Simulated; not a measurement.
## Cu$_{2}$O: band-structure calculation

The run: band-structure calculation of Cu$_{2}$O (Pn-3m, 6 atoms in the cell). Method and program: DFT, PBE, plane waves, PAW, no spin polarisation.

The structure derives from an entry of the Crystallography Open Database. The geometry comes from this level: r2SCAN (a point of a series of strains).

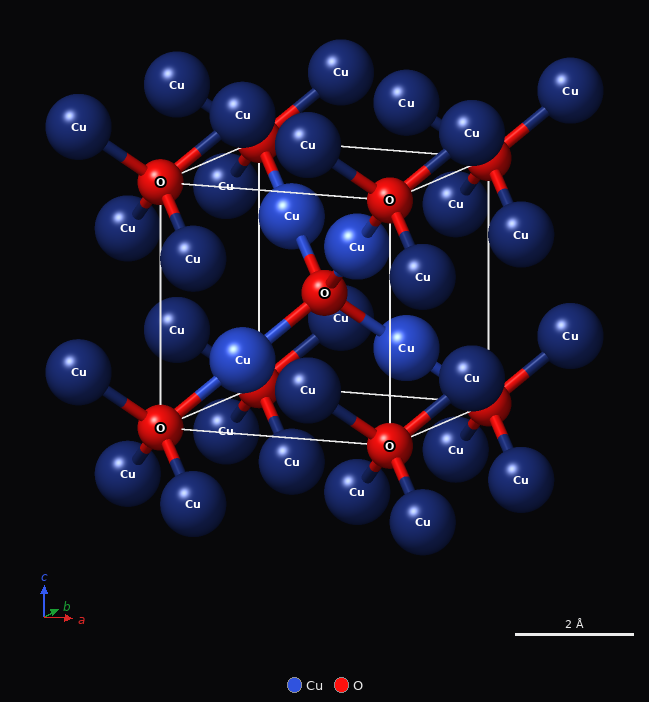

*The structure (ball-and-stick view of the cell of the calculation, seen slightly off an axis; neighbours outside the cell are drawn fainter).*

Near neighbours in the crystal (not all of them lie inside the picture): Cu has 2 O at 1.84 Å; O has 4 Cu at 1.84 Å.

**Input file**
```yaml
crystal:
  lattice:
    - [4.2460804697, 0.0, 0.0]
    - [0.0, 4.2460804697, 0.0]
    - [0.0, 0.0, 4.2460804697]
  atoms:
    - { symbol: Cu, position: [0.25, 0.25, 0.25] }
    - { symbol: Cu, position: [0.25, 0.75, 0.75] }
    - { symbol: Cu, position: [0.75, 0.75, 0.25] }
    - { symbol: Cu, position: [0.75, 0.25, 0.75] }
    - { symbol: O, position: [0.0, 0.0, 0.0] }
    - { symbol: O, position: [0.5, 0.5, 0.5] }
kpoints:
  mp_grid: { grid: [6, 6, 6] }
  band_path:
    path: [[0.0, 0.0, 0.0], [0.0, 0.5, 0.0], [0.5, 0.5, 0.0], [0.5, 0.5, 0.5]]
    npoints: 1
hamiltonian:
  xc: pbe
scf:
  occupations: { method: fermi_dirac, width: 0.02 }
  n_extra_bands: 5
output:
  forces: true
  stress: true
  eigenvalues: true
  write_density: true
  write_potential: true
  elf: true
  volumetric_format: npy
```

Machine: 4 threads of Arm Neoverse V1, 24 GiB of memory available, shared host.

Launched with:
```bash
dft run input.yaml --threads 4 --pin off --max-ram 5529MiB --backend cpu --events-out ev --progress --plain --runs-dir out
```

**The program's output**
```
scf.n_extra_bands = 5 over 44 filled bands (N_el = 88.0): the run solves 49 bands
Engine: dft, aarch64-unknown-linux-gnu
Pseudopotentials: kind: paw
Pseudopotential: Cu, paw, valence charge 19, recommended cutoff 420 eV (normal), Cu.paw
Pseudopotential: O, paw, valence charge 6, recommended cutoff 420 eV (normal), O.paw
Functional definition: PBE
  parameter kappa = 0.804
  parameter beta = 0.06672455060314922
  exchange = pbe_x(kappa = kappa, mu = beta*pi^2/3)
  correlation = pbe_c(beta = beta)
Crystal: 6 atoms, lattice volume = 76.553 Å³
Basis set: ecut = 420 eV, 1503 PW (Γ), exchange–correlation on 60×60×60 points (8 copies of the dense FFT grid, shifted against one another)
Bands: 49, of which v1, the nominal top of the filled ones, is band 44 counted from 1 (43 counted from 0)
Symmetry: 48 space group operations
Space group: Pn-3m (ITA 224), of the structure as read, at distance tolerance 4.2e-5 Å
k-points: 20 of 216
Non-local potential: Cu, projectors of the file, l = 0: 3, l = 1: 2, l = 2: 3, l = 3: 1
Non-local potential: O, projectors of the file, l = 0: 2, l = 1: 2, l = 2: 1
PAW form: soft (Blöchl's): semilocal exchange-correlation on the pseudo side does not see the compensation charge
PAW one-centre angular grid: Cu, 590 points (default); XC on 64 Gauss nodes
PAW one-centre angular grid: O, 110 points (default); XC on 64 Gauss nodes
Initial density: superposition of atomic densities (neutral atoms: chi_scale 0, normalization atom), corrected by the library's trained network
Initial wavefunctions: pseudopotential atomic-orbital guess
Functional: x = pbe(κ = 0.804, μ = 0.2195149727645171), c = pbe(β = 0.06672455060314922)
SCF iter   1: F=—  HF=-27632.950750 eV  |F-HF|=—  |Δ(HF+E_count)|=         —  Δρ=1.49e-3  dr2=9.86e-4  ethr=1.77e-3  ⟨swp⟩=6.0  Hψ=3301  notcnv=0
preconditioner: auto → Resta (q_TF=auto, 2.792 Å⁻¹)  ε∞=17.0  [insulator: Δε(μ)=0.558 eV  Ē_g=7.928 eV  σ=0.020 eV  W_gap=1.00  n_scr=26 (ndim 8)  ℏωp=31.8 eV  f_vac=0.020  D(μ)=0.00/eV (n_scr^D=0)  ε∞_Penn≈17.0]
SCF iter   2: F=—  HF=-27632.951955 eV  |F-HF|=—  |Δ(HF+E_count)|=   1.20e-3  Δρ=6.52e-4  dr2=2.49e-4  ethr=1.12e-6  ⟨swp⟩=3.1  Hψ=2338  notcnv=0
SCF iter   3: F=—  HF=-27632.952191 eV  |F-HF|=—  |Δ(HF+E_count)|=   2.37e-4  Δρ=8.88e-4  dr2=3.54e-4  ethr=2.83e-7  ⟨swp⟩=2.4  Hψ=1828  notcnv=0
SCF iter   4: F=—  HF=-27632.952156 eV  |F-HF|=—  |Δ(HF+E_count)|=   3.47e-5  Δρ=2.04e-4  dr2=1.98e-5  ethr=2.83e-7  ⟨swp⟩=2.0  Hψ=1365  notcnv=0
SCF iter   5: F=—  HF=-27632.952001 eV  |F-HF|=—  |Δ(HF+E_count)|=   1.55e-4  Δρ=8.71e-5  dr2=8.49e-6  ethr=2.25e-8  ⟨swp⟩=2.0  Hψ=1522  notcnv=0
SCF iter   6: F=—  HF=-27632.952001 eV  |F-HF|=—  |Δ(HF+E_count)|=   1.54e-7  Δρ=9.50e-5  dr2=3.80e-6  ethr=9.65e-9  ⟨swp⟩=2.0  Hψ=1522  notcnv=0
SCF iter   7: F=-27632.952001 eV  HF=-27632.952001 eV  |F-HF|=6.77e-8  |Δ(HF+E_count)|=   6.59e-7  Δρ=1.34e-5  dr2=7.55e-8  ethr=1.14e-10  ⟨swp⟩=8.2  Hψ=7121  notcnv=0
SCF 1 converged in 7 iterations: F = -27632.952001 eV  dr2 = 7.55e-8
  greatest PAW one-centre occupation: 1.000 electrons in one spin orbital (limit 2), on the Cu atom at site 3 (counted from 0), in its partial waves of l = 0
```

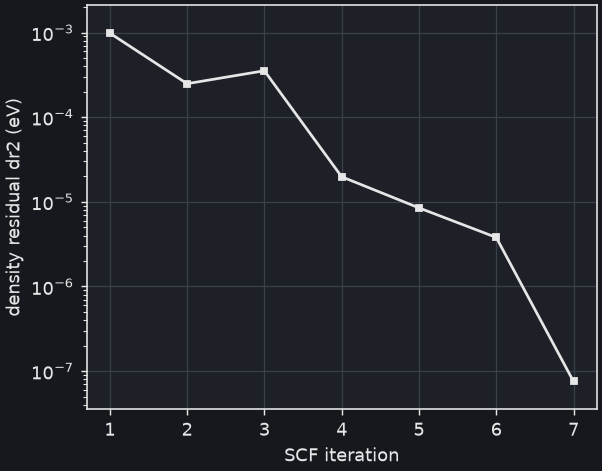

*Convergence of the self-consistent field: density residual dr2 against the SCF iteration.*

The residual falls almost steadily, with no more than small rises.

```
NSCF: frozen V_eff on 4 k-points
SCF converged after 7 iterations
Free energy (F): -27632.952001 eV
Harris-Foulkes:  -27632.952001 eV  (|F-HF|=6.77e-8)
Internal energy: -27632.952001 eV  (E = F + TS)
E sigma→0 (E₀):  -27632.952001 eV
Fermi energy:    11.461712 eV
--- Per-component energies (eV) ---
  E_band       = -1818.729919
  E_kinetic    = 1545.602810
  E_local      = -19670.902439  (includes V_loc(G=0)·N_el)
  E_nonlocal   = 1675.521637
  E_hartree    = 8587.128885
  E_xc         = -499.106591
  E_vxc        = -641.637090  (∫ρ·V_xc dr)
  E_paw        = -6980.784252  (= ΣΔE_a)
  E_vpaw       = -1901.610731  (= ΣTr[D̂ρ^β])
  E_aug_tail   = 0.005983  (compensation charges beyond the density's cutoff)
  E_ewald      = -12290.418034
  E_smearing   = -0.000000  (= −TS)
  E_closure    = 0.000000  (closes the sum)
  Σ components = -27632.952001   (vs F -27632.952001, Δ=0.00e0)
--- Forces (eV/Å), atoms counted from 1 ---
  atom   1  Cu     0.00000000    -0.00000000    -0.00000000
  atom   2  Cu     0.00000000    -0.00000000     0.00000000
  atom   3  Cu     0.00000000    -0.00000000    -0.00000000
  atom   4  Cu     0.00000000    -0.00000000     0.00000000
  atom   5  O      0.00000000    -0.00000000     0.00000000
  atom   6  O      0.00000000     0.00000000     0.00000000
  max |Σ_I F_I| component: 4.63e-18 eV/Å
--- Stress (GPa, compression-positive) ---
        4.489569       0.000000       0.000000
        0.000000       4.489569       0.000000
        0.000000       0.000000       4.489569
  P = ⅓ Tr σ = 4.4896 GPa (44.896 kbar)
--- Band table (eV; the first three rows and the last of 20) ---
  k-point 0: bands = ["-100.9280", "-100.9265", "-100.9265", "-100.9265", "-58.4899", "-58.4749", "-58.4749", "-58.4749", "-58.2475", "-58.2475", "-58.2395", "-58.2395", "-58.2395", "-58.2359", "-58.2359", "-58.2359", "-9.1200", "-8.3495", "3.7914", "3.7914", "3.7914", "6.2086", "6.2653", "6.2653", "6.2653", "8.0996", "8.0996", "8.2305", "8.2305", "8.2305", "9.1291", "9.1291", "9.2446", "9.2446", "9.2446", "9.3869", "9.3869", "9.3869", "9.5935", "9.5935", "9.5935", "11.1714", "11.1714", "11.1714", "11.7276", "12.3497", "12.3497", "19.1424", "19.1424"]
  k-point 1: bands = ["-100.9279", "-100.9266", "-100.9265", "-100.9265", "-58.4889", "-58.4759", "-58.4749", "-58.4749", "-58.2469", "-58.2467", "-58.2400", "-58.2393", "-58.2393", "-58.2367", "-58.2361", "-58.2361", "-9.0677", "-8.4002", "3.8623", "3.8954", "3.8954", "5.6604", "6.0016", "6.0016", "6.6743", "8.1492", "8.2314", "8.2619", "8.4263", "8.4263", "9.1160", "9.1490", "9.1844", "9.2817", "9.2817", "9.2911", "9.4451", "9.4451", "9.4551", "9.5686", "9.5686", "10.2852", "11.1020", "11.1020", "11.9679", "12.7940", "13.2924", "18.6651", "19.0095"]
  k-point 2: bands = ["-100.9276", "-100.9269", "-100.9265", "-100.9265", "-58.4861", "-58.4786", "-58.4749", "-58.4749", "-58.2455", "-58.2446", "-58.2415", "-58.2389", "-58.2389", "-58.2388", "-58.2365", "-58.2365", "-8.9255", "-8.5396", "4.0841", "4.1753", "4.1753", "5.0215", "5.4812", "5.4812", "7.1312", "8.1327", "8.3016", "8.5421", "8.7531", "8.7531", "8.9241", "9.0002", "9.0857", "9.2037", "9.2316", "9.2316", "9.3603", "9.4024", "9.4928", "9.4928", "9.7445", "9.7445", "10.9162", "10.9162", "12.6209", "13.8866", "13.9204", "17.1736", "18.7450"]
  k-point 19: bands = ["-100.9270", "-100.9268", "-100.9268", "-100.9268", "-58.4905", "-58.4748", "-58.4748", "-58.4748", "-58.2467", "-58.2467", "-58.2467", "-58.2364", "-58.2364", "-58.2361", "-58.2361", "-58.2361", "-8.9356", "-8.4294", "3.8910", "3.8910", "3.8910", "5.3698", "5.3698", "5.3698", "7.8836", "7.8836", "7.8836", "8.6076", "8.6076", "8.8479", "8.8479", "8.8479", "9.1985", "9.1985", "9.1985", "9.3994", "9.3994", "9.3994", "9.5389", "9.5389", "10.1767", "10.5946", "10.5946", "10.5946", "13.5795", "13.5795", "13.5795", "16.0789", "16.0789"]
```

**File bands.tsv**
```
# k_distance	band_0	band_1	band_2	band_3	band_4	band_5	band_6	band_7	band_8	band_9	band_10	band_11	band_12	band_13	band_14	band_15	band_16	band_17	band_18	band_19	band_20	band_21	band_22	band_23	band_24	band_25	band_26	band_27	band_28	band_29	band_30	band_31	band_32	band_33	band_34	band_35	band_36	band_37	band_38	band_39	band_40	band_41	band_42	band_43	band_44	band_45	band_46	band_47	band_48
# fermi_ev = 11.461712
# lock_threshold_ev = 1e-6
# [0, 0, 0] at k_distance = 0.000000
# [0, 0.5, 0] at k_distance = 0.739881
# [0.5, 0.5, 0] at k_distance = 1.479761
# [0.5, 0.5, 0.5] at k_distance = 2.219642
# levels_relative_to = fermi_ev
# free_energy_ev = -27632.952001
# largest_residual_norms_ev = 9.207e-4 8.789e-4 7.750e-4 1.155e-3 4.139e-4 3.083e-4 3.677e-4 4.689e-4 3.768e-4 4.706e-4 5.472e-4 3.592e-4 5.026e-4 3.842e-4 3.596e-4 4.229e-4 3.585e-4 7.605e-4 4.285e-4 4.634e-4 3.711e-4 4.235e-4 5.425e-4 1.647e-3 1.830e-3 7.574e-4 1.032e-3 4.937e-4 3.717e-4 8.403e-4 3.527e-4 8.847e-4 2.491e-4 7.903e-4 2.817e-4 3.315e-4 2.534e-4 1.198e-3 6.955e-4 9.089e-4 5.332e-4 6.626e-4 5.988e-4 6.354e-4 8.501e-4 9.587e-4 1.543e-3 3.612e-4 3.227e-4
0.000000	-112.389696	-112.388243	-112.388243	-112.388243	-69.951610	-69.936634	-69.936634	-69.936634	-69.709188	-69.709188	-69.701206	-69.701206	-69.701206	-69.697630	-69.697630	-69.697630	-20.581706	-19.811178	-7.670348	-7.670348	-7.670348	-5.253125	-5.196381	-5.196381	-5.196381	-3.362124	-3.362124	-3.231243	-3.231243	-3.231243	-2.332657	-2.332657	-2.217078	-2.217078	-2.217078	-2.074806	-2.074806	-2.074806	-1.868226	-1.868226	-1.868226	-0.290288	-0.290288	-0.290288	0.265886	0.888033	0.888033	7.680738	7.680738
0.739881	-112.389003	-112.389003	-112.388231	-112.388231	-69.944120	-69.944120	-69.936604	-69.936604	-69.705189	-69.705189	-69.703458	-69.703458	-69.700331	-69.700331	-69.698568	-69.698568	-20.193584	-20.193584	-7.046880	-7.046880	-6.988945	-6.988945	-6.317592	-6.317592	-3.772043	-3.772043	-2.898971	-2.898971	-2.695450	-2.695450	-2.495152	-2.495152	-2.354417	-2.354417	-2.353065	-2.353065	-2.181894	-2.181894	-1.988792	-1.988792	-1.506634	-1.506634	-0.691181	-0.691181	1.983577	1.983577	3.917677	3.917677	7.150841
1.479761	-112.388653	-112.388653	-112.388551	-112.388551	-69.944310	-69.944310	-69.936434	-69.936434	-69.705846	-69.705846	-69.703247	-69.703247	-69.700483	-69.700483	-69.697977	-69.697977	-20.170442	-20.170442	-7.792070	-7.792070	-6.607187	-6.607187	-5.950886	-5.950886	-3.344896	-3.344896	-3.104751	-3.104751	-2.625274	-2.625274	-2.584813	-2.584813	-2.518545	-2.518545	-2.236018	-2.236018	-2.222407	-2.222407	-1.788466	-1.788466	-1.521312	-1.521312	-0.957037	-0.957037	1.618892	1.618892	3.562307	3.562307	6.524289
2.219642	-112.388727	-112.388527	-112.388527	-112.388527	-69.952165	-69.936504	-69.936504	-69.936504	-69.708410	-69.708410	-69.708410	-69.698072	-69.698072	-69.697860	-69.697860	-69.697860	-20.397313	-19.891145	-7.570681	-7.570681	-7.570681	-6.091885	-6.091885	-6.091885	-3.578137	-3.578137	-3.578137	-2.854062	-2.854062	-2.613796	-2.613796	-2.613796	-2.263176	-2.263176	-2.263176	-2.062326	-2.062326	-2.062326	-1.922816	-1.922816	-1.285032	-0.867130	-0.867130	-0.867130	2.117750	2.117750	2.117750	4.617227	4.617227
```

**File rho_z.tsv**
```
# z_ang	rho[e/angstrom^3]
# format = dft-planar-average/11
# lattice	4.246080470	0.000000000	0.000000000
# lattice	0.000000000	4.246080470	0.000000000
# lattice	0.000000000	0.000000000	4.246080470
# sites	6
# site	29	1.061520117	1.061520117	1.061520117
# site	29	1.061520117	3.184560352	3.184560352
# site	29	3.184560352	3.184560352	1.061520117
# site	29	3.184560352	1.061520117	3.184560352
# site	8	0.000000000	0.000000000	0.000000000
# site	8	2.123040235	2.123040235	2.123040235
0.000000	4.989718e-1
0.141536	4.848379e-1
0.283072	4.645167e-1
0.424608	5.026832e-1
0.566144	7.116890e-1
0.707680	1.240286e0
0.849216	2.102828e0
0.990752	2.865102e0
1.132288	2.865102e0
1.273824	2.102828e0
1.415360	1.240286e0
1.556896	7.116890e-1
1.698432	5.026832e-1
1.839968	4.645167e-1
1.981504	4.848379e-1
2.123040	4.989718e-1
2.264576	4.848379e-1
2.406112	4.645167e-1
2.547648	5.026832e-1
2.689184	7.116890e-1
2.830720	1.240286e0
2.972256	2.102828e0
3.113792	2.865102e0
3.255328	2.865102e0
3.396864	2.102828e0
3.538400	1.240286e0
3.679936	7.116890e-1
3.821472	5.026832e-1
3.963008	4.645167e-1
4.104544	4.848379e-1
```

**File v_z.tsv**
```
# z_ang	v_es[eV]	v_tot[eV]
# format = dft-planar-average/11
# xc	pbe
# density_cutoff_ev	1680
# datasets	Cu=:simpson_from_first_knot:soft	O=:simpson_from_first_knot:soft
# lattice	4.246080470	0.000000000	0.000000000
# lattice	0.000000000	4.246080470	0.000000000
# lattice	0.000000000	0.000000000	4.246080470
# sites	6
# site	29	1.061520117	1.061520117	1.061520117
# site	29	1.061520117	3.184560352	3.184560352
# site	29	3.184560352	3.184560352	1.061520117
# site	29	3.184560352	1.061520117	3.184560352
# site	8	0.000000000	0.000000000	0.000000000
# site	8	2.123040235	2.123040235	2.123040235
0.000000	8.881079e0	-1.119487e0
0.141536	8.771368e0	-1.298490e0
0.283072	8.177894e0	-2.067372e0
0.424608	6.894600e0	-3.570152e0
0.566144	5.297956e0	-5.399673e0
0.707680	3.714337e0	-7.240806e0
0.849216	2.329945e0	-8.888151e0
0.990752	1.603832e0	-9.787839e0
1.132288	1.603832e0	-9.787839e0
1.273824	2.329945e0	-8.888151e0
1.415360	3.714337e0	-7.240806e0
1.556896	5.297956e0	-5.399673e0
1.698432	6.894600e0	-3.570152e0
1.839968	8.177894e0	-2.067372e0
1.981504	8.771368e0	-1.298490e0
2.123040	8.881079e0	-1.119487e0
2.264576	8.771368e0	-1.298490e0
2.406112	8.177894e0	-2.067372e0
2.547648	6.894600e0	-3.570152e0
2.689184	5.297956e0	-5.399673e0
2.830720	3.714337e0	-7.240806e0
2.972256	2.329945e0	-8.888151e0
3.113792	1.603832e0	-9.787839e0
3.255328	1.603832e0	-9.787839e0
3.396864	2.329945e0	-8.888151e0
3.538400	3.714337e0	-7.240806e0
3.679936	5.297956e0	-5.399673e0
3.821472	6.894600e0	-3.570152e0
3.963008	8.177894e0	-2.067372e0
4.104544	8.771368e0	-1.298490e0
```

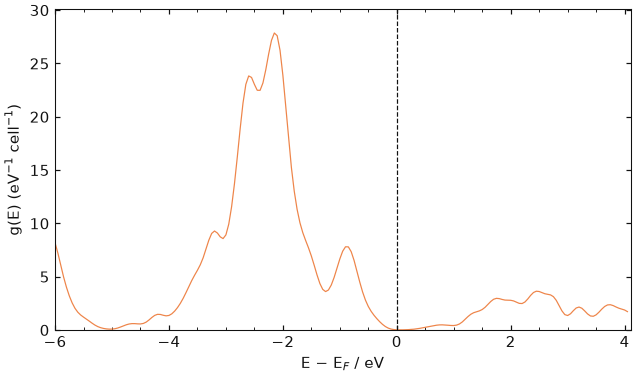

*Density of states (the curve is built from the levels of the k mesh with Gaussians 0.3 eV wide, which also blur the band edges), with energies from the Fermi level.*

Small ripples come from the finite k-point mesh.

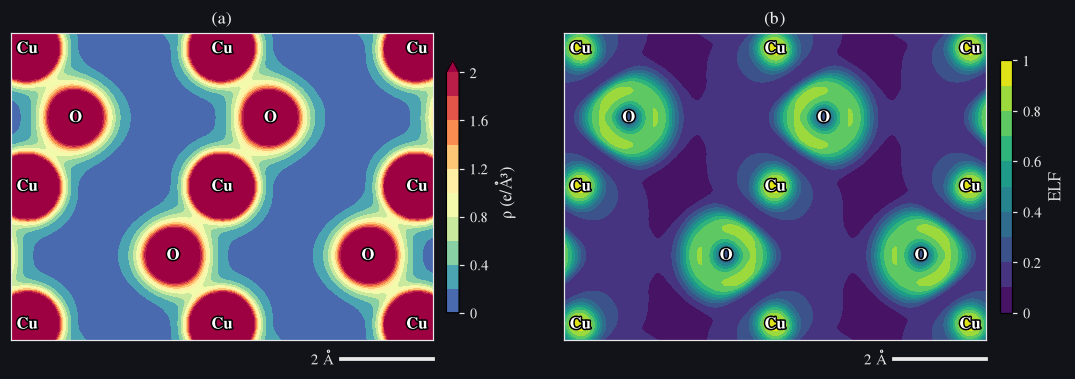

*(a) valence pseudo-density; (b) ELF on the (101̄) plane of the conventional cell.*

The plane passes through Cu and O nuclei. Cu–O (1.84 Å): ρ is about 0.84 e/Å³ halfway; the ELF is about 0.25 at the midpoint. Away from the nuclei the density in this plane falls to 0.04 e/Å³ at its lowest. The strong features right at Cu lie inside the PAW spheres (semicore, d or f shells) and say nothing about bonding. The plotted fields are those of the smooth pseudo-waves, so they aren't physical inside the PAW spheres.

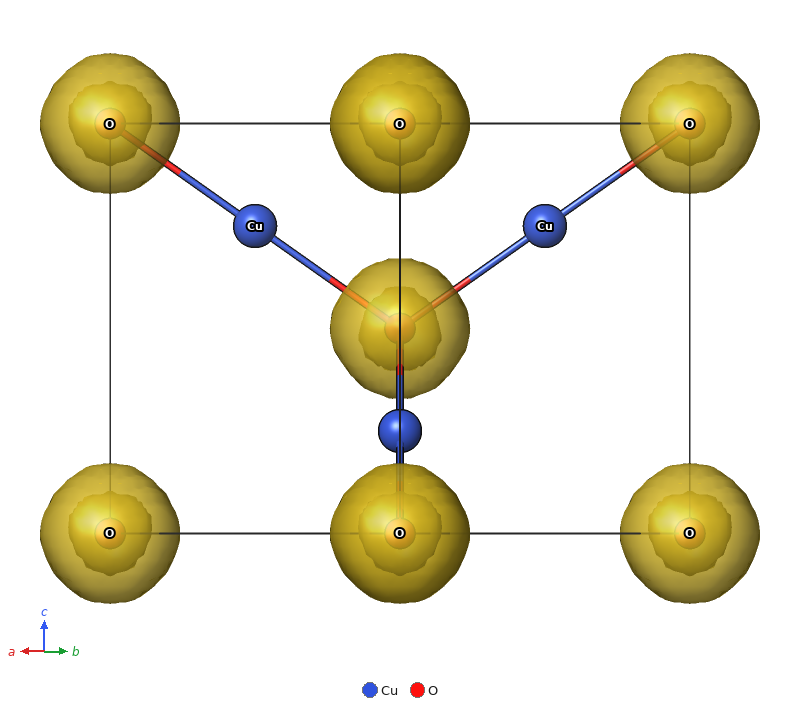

*Isosurface of the ELF at 0.75 (yellow), seen along [110]. Core shells and regions of very low density are left out. Sticks mark near contacts. The outline is the cell set on symmetry axes.*

Profiles from the grid: Cu–O (1.84 Å): the ELF is about 0.25 at the midpoint.

**Summary**

| quantity | value |
| --- | --- |
| outcome | converged |
| space group (tolerance 0.01 Å) | Pn-3m (224) |
| electrons treated | 88 |
| free energy | −27632.9520 eV |
| Fermi energy | 11.462 eV |
| band gap | 0.56 eV |
| pressure | 4.49 GPa |
| largest force (length of the vector) | under 0.001 eV/Å |
| wall time | 1.9 s (CPU time 6.7 s) |
| peak memory | 0.41 GiB |

**Notes**

The run has no spin polarisation, so a magnetic state may lie lower.
